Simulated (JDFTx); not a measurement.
Run report: BaF2, single-point calculation at one volume of an equation of state

- system: BaF2 (Fm-3m, 3 atoms in the cell)
- method: Kohn-Sham DFT of a periodic cell, PBE, PseudoDojo-SR-PBE-0.5-standard (JDFTx 1.7.0 (patched build))

The structure derives from an entry of the Crystallography Open Database. The run did not end well. It belongs to a series of runs on one base structure; here: volume scaled by 1.06.

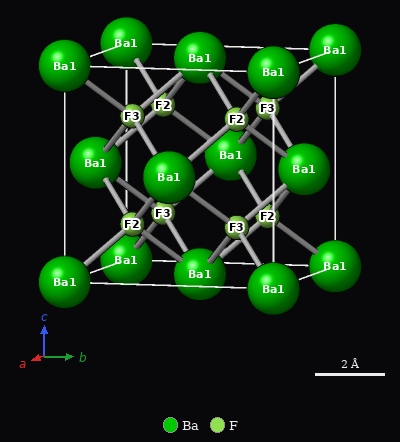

Figure 1. The structure as given in the input (ball-and-stick view of the cell 4 times as large as that of the calculation, set on its symmetry axes, seen slightly off an axis; atoms are numbered from 1 in the order of the input). An atom can appear more than once, as a periodic image. Near neighbours in the periodic cell (some may lie outside the picture): Ba has 8 F at 2.74 Å; F has 4 Ba at 2.74 Å.

Input
```
lattice \
    0.0000000000     5.9731422007     5.9731422007 \
    5.9731422007     0.0000000000     5.9731422007 \
    5.9731422007     5.9731422007     0.0000000000
coords-type Lattice
ion Ba     0.0000000000     0.0000000000     0.0000000000 1
ion F      0.7500000000     0.7500000000     0.7500000000 1
ion F      0.2500000000     0.2500000000     0.2500000000 1

ion-species pseudo/Ba.upf
ion-species pseudo/F.upf
elec-cutoff 42 336
elec-ex-corr gga-PBE
kpoint-folding 8 8 8
elec-smearing Fermi 0.0018374661
elec-n-bands 18
electronic-SCF nIterations 100 energyDiffThreshold 1e-09
electronic-minimize nIterations 30 energyDiffThreshold 1e-7
forces-output-coords Cartesian

dump-name run.$VAR
dump End Ecomponents EigStats BandEigs Kpoints Forces Stress
```

Run as:
```bash
jdftx -c 1 -i BaF2.in -o BaF2.out
```

Log
```
*************** JDFTx 1.7.0 (patched build) ***************

Input parsed successfully to the following command list (including defaults):
[... the input with its defaults ...]

---------- Setting up symmetries ----------

Found 48 point-group symmetries of the bravais lattice
Found 48 space-group symmetries with basis
Applied RMS atom displacement 0 bohrs to make symmetries exact.

---------- Initializing the Grid ----------
R =
[            0      5.97314      5.97314  ]
[      5.97314            0      5.97314  ]
[      5.97314      5.97314            0  ]
unit cell volume = 426.225
G =
[  -0.525953   0.525953   0.525953  ]
[   0.525953  -0.525953   0.525953  ]
[   0.525953   0.525953  -0.525953  ]
Minimum fftbox size, Smin = [  72  72  72  ]
Chosen fftbox size, S = [  72  72  72  ]

---------- Initializing tighter grid for wavefunction operations ----------
R =
[            0      5.97314      5.97314  ]
[      5.97314            0      5.97314  ]
[      5.97314      5.97314            0  ]
unit cell volume = 426.225
G =
[  -0.525953   0.525953   0.525953  ]
[   0.525953  -0.525953   0.525953  ]
[   0.525953   0.525953  -0.525953  ]
Minimum fftbox size, Smin = [  52  52  52  ]
Chosen fftbox size, S = [  54  54  54  ]

---------- Exchange Correlation functional ----------
Initalized PBE GGA exchange.
Initalized PBE GGA correlation.

---------- Setting up pseudopotentials ----------
Width of ionic core gaussian charges (only for fluid interactions / plotting) set to 0

Reading pseudopotential file 'pseudo/Ba.upf':
  'Ba' pseudopotential, 'PBE' functional
  Generated using ONCVPSP code by D. R. Hamann
  10 valence electrons, 3 orbitals, 8 projectors, 1001 radial grid points, with lMax = 3
    5S    l: 0   occupation:  2.0   eigenvalue: -1.237518
    5P    l: 1   occupation:  6.0   eigenvalue: -0.688554
    6S    l: 0   occupation:  2.0   eigenvalue: -0.118700
  Core radius for overlap checks: 2.05 bohrs.

Reading pseudopotential file 'pseudo/F.upf':
  'F' pseudopotential, 'PBE' functional
  Generated using ONCVPSP code by D. R. Hamann
  7 valence electrons, 2 orbitals, 5 projectors, 832 radial grid points, with lMax = 2
    2S    l: 0   occupation:  2.0   eigenvalue: -1.098789
    2P    l: 1   occupation:  5.0   eigenvalue: -0.408344
  Core radius for overlap checks: 1.56 bohrs.

Initialized 2 species with 3 total atoms.

Folded 1 k-points by 8x8x8 to 512 k-points.

---------- Setting up k-points, bands, fillings ----------
Reduced to 29 k-points under symmetry.
Computing the number of bands and number of electrons
Calculating initial fillings.
nElectrons:  24.000000   nBands: 18   nStates: 29

----- Setting up reduced wavefunction bases (one per k-point) -----
average nbasis = 5541.396 , ideal nbasis = 5541.234

---------- Setting up ewald sum ----------
Optimum gaussian width for ewald sums = 2.535624 bohr.
Real space sum over 1331 unit cells with max indices [  5  5  5  ]
Reciprocal space sum over 3375 terms with max indices [  7  7  7  ]

---------- Allocating electronic variables ----------
Initializing wave functions:  linear combination of atomic orbitals
Note: number of bands (18) exceeds available atomic orbitals (13)
Ba pseudo-atom occupations:   s ( 2 2 )  p ( 6 )
F pseudo-atom occupations:   s ( 2 )  p ( 5 )
	FillingsUpdate:  mu: +0.364786108  nElectrons: 24.000000
LCAOMinimize: Iter:   0  F: -73.7557814474516249  |grad|_K:  5.489e-03  alpha:  1.000e+00
	FillingsUpdate:  mu: +0.300000000  nElectrons: 24.000000
LCAOMinimize: Iter:   1  F: -73.8557319292424239  |grad|_K:  1.776e-03  alpha:  4.491e-01  linmin: -2.850e-01  cgtest:  7.771e-01
LCAOMinimize: Encountered beta<0, resetting CG.
[... 11 lines of inner loops ...]
LCAOMinimize: Iter:   5  F: -73.8639954955981466  |grad|_K:  2.043e-07  alpha:  1.021e+00  linmin:  1.440e-02  cgtest: -6.635e-02
	FillingsUpdate:  mu: +0.300000000  nElectrons: 24.000000
LCAOMinimize: Iter:   6  F: -73.8639954957901637  |grad|_K:  2.220e-08  alpha:  9.850e-01  linmin: -1.248e-03  cgtest:  6.765e-02
LCAOMinimize: Converged (|Delta F|<1.000000e-06 for 2 iters).

-------- Electronic minimization -----------
Will mix electronic density at each iteration.
	FillingsUpdate:  mu: +0.300000000  nElectrons: 24.000000
	FillingsUpdate:  mu: +0.288621636  nElectrons: 24.000000
SCF: Cycle:  0   F: -73.846334470451168   dF: +1.766e-02   |Residual|: 4.021e-01   |deigs|: 1.512e-01
	FillingsUpdate:  mu: +0.283239965  nElectrons: 24.000000
SCF: Cycle:  1   F: -73.997150693012998   dF: -1.508e-01   |Residual|: 7.202e-02   |deigs|: 6.889e-02
	FillingsUpdate:  mu: +0.284506037  nElectrons: 24.000000
SCF: Cycle:  2   F: -74.000560055518335   dF: -3.409e-03   |Residual|: 1.967e-02   |deigs|: 9.550e-03
	FillingsUpdate:  mu: +0.286271749  nElectrons: 24.000000
SCF: Cycle:  3   F: -74.000747124815732   dF: -1.871e-04   |Residual|: 1.690e-02   |deigs|: 4.669e-03
	FillingsUpdate:  mu: +0.286894462  nElectrons: 24.000000
SCF: Cycle:  4   F: -74.001052705787387   dF: -3.056e-04   |Residual|: 6.483e-03   |deigs|: 2.053e-03
	FillingsUpdate:  mu: +0.287557798  nElectrons: 24.000000
SCF: Cycle:  5   F: -74.001138600023580   dF: -8.589e-05   |Residual|: 3.249e-03   |deigs|: 1.151e-03
	FillingsUpdate:  mu: +0.287869861  nElectrons: 24.000000
SCF: Cycle:  6   F: -74.001182949379427   dF: -4.435e-05   |Residual|: 8.307e-04   |deigs|: 4.925e-04
	FillingsUpdate:  mu: +0.288046596  nElectrons: 24.000000
SCF: Cycle:  7   F: -74.001204808456109   dF: -2.186e-05   |Residual|: 9.399e-04   |deigs|: 2.766e-04
	FillingsUpdate:  mu: +0.288031528  nElectrons: 24.000000
SCF: Cycle:  8   F: -74.001218000033788   dF: -1.319e-05   |Residual|: 2.995e-04   |deigs|: 2.863e-04
	FillingsUpdate:  mu: +0.288031651  nElectrons: 24.000000
SCF: Cycle:  9   F: -74.001223415250195   dF: -5.415e-06   |Residual|: 2.840e-04   |deigs|: 1.712e-04
	FillingsUpdate:  mu: +0.288030745  nElectrons: 24.000000
SCF: Cycle: 10   F: -74.001228719027836   dF: -5.304e-06   |Residual|: 3.497e-04   |deigs|: 2.187e-04
	FillingsUpdate:  mu: +0.288040468  nElectrons: 24.000000
SCF: Cycle: 11   F: -74.001230782272643   dF: -2.063e-06   |Residual|: 3.703e-04   |deigs|: 1.281e-04
	FillingsUpdate:  mu: +0.288041665  nElectrons: 24.000000
SCF: Cycle: 12   F: -74.001233537001667   dF: -2.755e-06   |Residual|: 3.453e-04   |deigs|: 2.200e-04
	FillingsUpdate:  mu: +0.288041005  nElectrons: 24.000000
SCF: Cycle: 13   F: -74.001234525788206   dF: -9.888e-07   |Residual|: 3.492e-04   |deigs|: 1.079e-04
	FillingsUpdate:  mu: +0.288041189  nElectrons: 24.000000
SCF: Cycle: 14   F: -74.001235722442715   dF: -1.197e-06   |Residual|: 3.895e-04   |deigs|: 2.179e-04
	FillingsUpdate:  mu: +0.288041748  nElectrons: 24.000000
SCF: Cycle: 15   F: -74.001236134973880   dF: -4.125e-07   |Residual|: 4.310e-04   |deigs|: 1.107e-04
	FillingsUpdate:  mu: +0.288042293  nElectrons: 24.000000
SCF: Cycle: 16   F: -74.001236657039414   dF: -5.221e-07   |Residual|: 4.666e-04   |deigs|: 2.279e-04
	FillingsUpdate:  mu: +0.288041839  nElectrons: 24.000000
SCF: Cycle: 17   F: -74.001236825842710   dF: -1.688e-07   |Residual|: 4.997e-04   |deigs|: 1.268e-04
	FillingsUpdate:  mu: +0.288041165  nElectrons: 24.000000
SCF: Cycle: 18   F: -74.001237068684958   dF: -2.428e-07   |Residual|: 5.105e-04   |deigs|: 2.297e-04
	FillingsUpdate:  mu: +0.288046535  nElectrons: 24.000000
SCF: Cycle: 19   F: -74.001236873827935   dF: +1.949e-07   |Residual|: 7.113e-04   |deigs|: 1.267e-04
	FillingsUpdate:  mu: +0.288046888  nElectrons: 24.000000
SCF: Cycle: 20   F: -74.001236915263632   dF: -4.144e-08   |Residual|: 7.287e-04   |deigs|: 1.010e-04
	FillingsUpdate:  mu: +0.288046951  nElectrons: 24.000000
SCF: Cycle: 21   F: -74.001237046566956   dF: -1.313e-07   |Residual|: 6.946e-04   |deigs|: 1.822e-04
	FillingsUpdate:  mu: +0.288045954  nElectrons: 24.000000
SCF: Cycle: 22   F: -74.001237106421797   dF: -5.985e-08   |Residual|: 6.659e-04   |deigs|: 8.661e-05
	FillingsUpdate:  mu: +0.288046874  nElectrons: 24.000000
SCF: Cycle: 23   F: -74.001237124771038   dF: -1.835e-08   |Residual|: 6.689e-04   |deigs|: 8.544e-05
	FillingsUpdate:  mu: +0.288045353  nElectrons: 24.000000
SCF: Cycle: 24   F: -74.001237088954412   dF: +3.582e-08   |Residual|: 7.193e-04   |deigs|: 1.994e-04
	FillingsUpdate:  mu: +0.288045181  nElectrons: 24.000000
SCF: Cycle: 25   F: -74.001237085525844   dF: +3.429e-09   |Residual|: 7.276e-04   |deigs|: 9.481e-05
	FillingsUpdate:  mu: +0.288042011  nElectrons: 24.000000
SCF: Cycle: 26   F: -74.001237452190594   dF: -3.667e-07   |Residual|: 4.315e-04   |deigs|: 2.107e-04
	FillingsUpdate:  mu: +0.288047538  nElectrons: 24.000000
SCF: Cycle: 27   F: -74.001236632940760   dF: +8.192e-07   |Residual|: 9.707e-04   |deigs|: 1.481e-04
	FillingsUpdate:  mu: +0.288046644  nElectrons: 24.000000
SCF: Cycle: 28   F: -74.001237329823084   dF: -6.969e-07   |Residual|: 5.285e-04   |deigs|: 1.215e-04
	FillingsUpdate:  mu: +0.288033851  nElectrons: 24.000000
SCF: Cycle: 29   F: -74.001237626128614   dF: -2.963e-07   |Residual|: 1.886e-04   |deigs|: 9.117e-05
	FillingsUpdate:  mu: +0.288036842  nElectrons: 24.000000
SCF: Cycle: 30   F: -74.001237630586857   dF: -4.458e-09   |Residual|: 1.801e-04   |deigs|: 6.174e-05
	FillingsUpdate:  mu: +0.288045378  nElectrons: 24.000000
SCF: Cycle: 31   F: -74.001237664376632   dF: -3.379e-08   |Residual|: 2.356e-05   |deigs|: 1.296e-04
```

Outcome

- outcome: stopped at the time limit
- space group (tolerance 0.01 Å): Fm-3m (225)
- electrons treated: 24
- Fermi energy: 7.838 eV
- hardware: 1 thread of Intel Xeon (Granite Rapids), 176 GiB of memory available, shared host
- wall time: 3.2 min
- peak memory: 0.21 GiB

The run was cut off by its time limit, so the output is incomplete.
